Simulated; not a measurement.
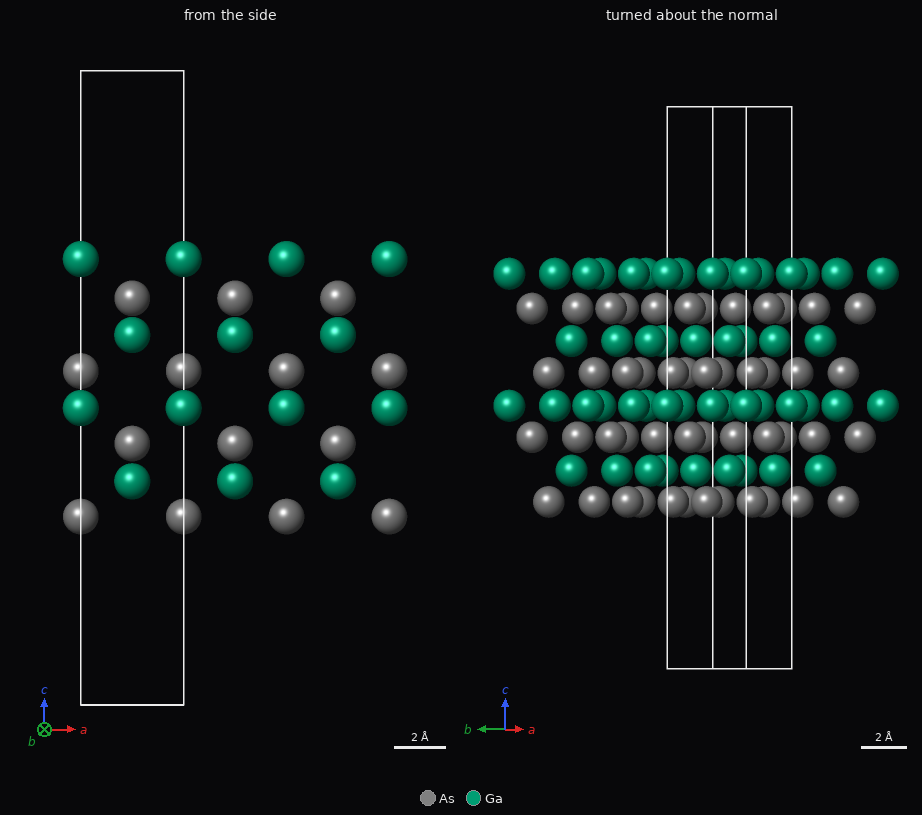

A spheres-only picture of a periodic slab, seen from the side and turned about the normal. The surface normal points up in side views; the box is the simulation cell. 3×3 cells are drawn in the plane, with atoms at the edges repeated.

The cell holds 4 Ga, 4 As. The slab was cut from bulk GaAs (F-43m).

**What is exposed at the top and at the bottom?**

The top face ends in Ga, the bottom face in As. The faces differ, so the slab can carry a dipole.

**What height do the atoms span?**

About 10 Å from the lowest to the highest atom, with about 15 Å of vacuum to the next image.

**Go down through the slab and list the planes.**

Eight planes: Ga / As / Ga / As / Ga / As / Ga / As.

**On which plane does the slab lie?**

(1 0 0).

Theory: DFT PBE, scalar-relativistic, plane waves, PAW. Numerical settings: a 420 eV plane-wave basis, a 9×9×1 grid in reciprocal space, Gaussian smearing of 0.05 eV, no spin polarisation.

**How much energy takes an electron from the Fermi level to the vacuum on each side?**

4.56 eV at the top and 5.74 eV at the bottom.

Its origin is a structure based on an entry of the Crystallography Open Database, from which, or from its relaxed cell, a slab was cut. The atoms were relaxed in a fixed cell with DFT PBE, scalar-relativistic, plane waves, PAW.

The PBE relaxation behind this (8 atoms in its input) took 4.7 min (wall time) on one thread of Intel Xeon Platinum 8375C (Ice Lake), with a peak memory of 0.94 GiB. Launch command: `dft run input.yaml --threads 1 --pin off --max-ram 2560MiB --backend cpu --events-out ev --progress --plain --runs-dir out`. The host was shared, so the time is rough. The program was a development build.
